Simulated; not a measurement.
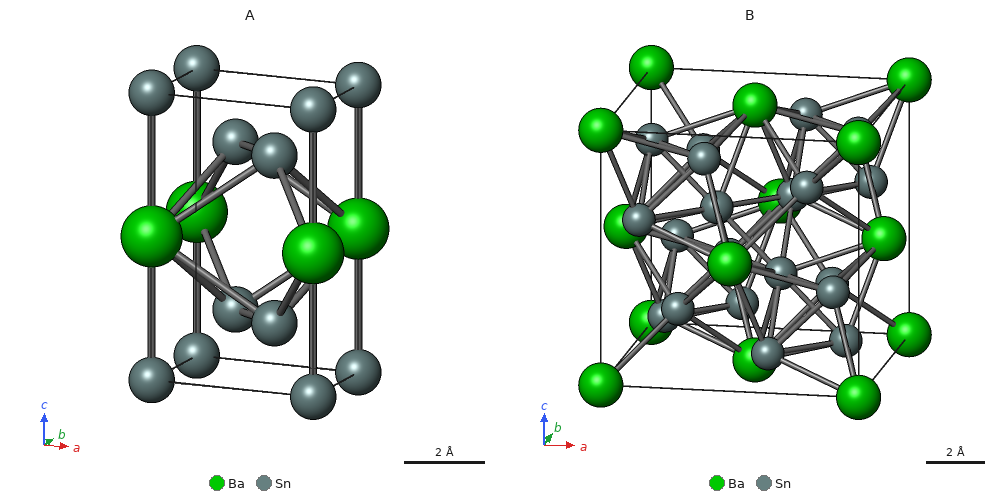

Two structures of BaSn5, each relaxed to rest (conventional cells in solid outline, small ones repeated, not to one scale). Method: DFT PBE, scalar-relativistic, plane waves, PAW, without spin polarisation.

Question: What are A and B?

Answer: A: 6 atoms a cell on a primitive hexagonal lattice, P6/mmm. B: 24 atoms a cell on a face-centred cubic lattice, F-43m.

Question: Which is the more stable form at this level of theory?

Answer: A is lower, by 103 meV/atom at this level of theory (energies at zero smearing). Volumes: A 30.9, B 31.1 Å³/atom.

One or both may be structure types tried for this composition rather than known phases.

Run times: of two timed runs behind this, the shorter took 1.7 min of wall time and the longer 1.8 min, on 1 to 2 threads of Arm Neoverse V1 or Intel Xeon Platinum 8259CL (Skylake/Cascade Lake). Shared hosts; development build.
